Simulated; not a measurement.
LaC2

The calculation's input:

```
crystal:
  lattice:
    - [-1.9068907884, 1.9068907884, 3.2107145378]
    - [1.9068907884, -1.9068907884, 3.2107145378]
    - [1.9068907884, 1.9068907884, -3.2107145378]
  atoms:
    - { symbol: La, position: [0.0, 0.0, 0.0] }
    - { symbol: C, position: [0.4004680456, 0.4004680456, 0.0] }
    - { symbol: C, position: [0.5995319544, 0.5995319544, 0.0] }
basis:
  ecutwfc: 420
kpoints:
  mp_grid: { grid: [16, 16, 16] }
hamiltonian:
  xc: pbe
scf:
  occupations: { method: gaussian, width: 0.1 }
output:
  forces: true
  stress: true
  eigenvalues: true
  write_density: true
  write_potential: true
  elf: true
  volumetric_format: npy
relax:
  adjacent_minimum: "off"
  f_tol: 0.01
  max_steps: 30
  cell: { stress_tol: 0.1, fix: [volume] }
```

Run with:

```sh
dft run input.yaml --threads 1 --pin off --max-ram 2560MiB --backend cpu --events-out ev --progress --plain --runs-dir out
```

Below, planes, directions and counts refer to the conventional cell (a = 3.81 Å, b = 3.81 Å, c = 6.44 Å, α = 90.00°, β = 90.00°, γ = 90.00°).

The fields are those of the run's last geometry, not of the input's.

Space group I4/mmm; changed on purpose from its base cell (volume × 0.91, shape and atoms relaxed); computed pressure about 10 GPa in this cell; computed without spin polarisation.

These are results of DFT PBE, scalar-relativistic, plane waves, PAW, not measurements.

### What can the converged valence pseudo-density and electron localisation function tell about the bonding?

C–C (1.29 Å): ρ at the midpoint is about 2.6 e/Å³; the ELF peaks at about 0.90 between the atoms.
La–C (2.58 Å): the density is about 0.37 e/Å³ at the midpoint; the ELF peaks at about 0.90 in the valence shell of C, 0.7 Å from its nucleus, and drops to about 0.25 between the two atoms: no shared electron pair shows on this line.

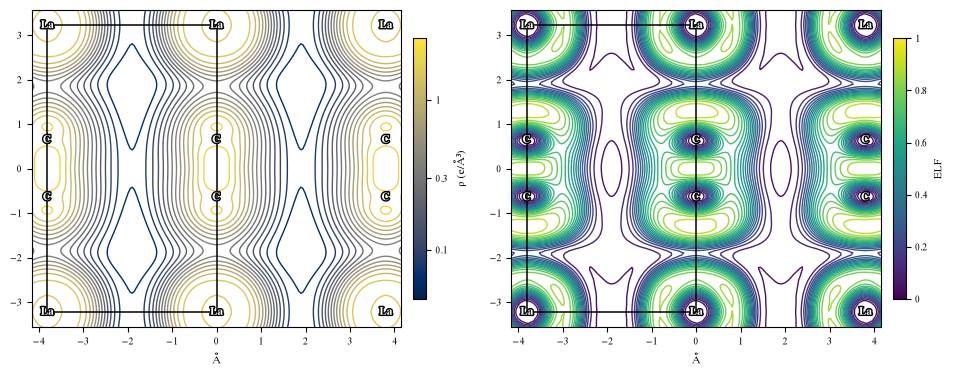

Computed valence pseudo-density and electron localisation function on the (100) plane of the conventional cell, in this order. 

In a PAW calculation such maps are meaningful between the atoms, not at the nuclei.

Time and hardware: a run of the PBE fixed-volume relaxation behind this (3 atoms in its input) took 96 s (wall time) on one thread of Arm Neoverse V1. The host was shared, so the time is rough. The program was a development build.
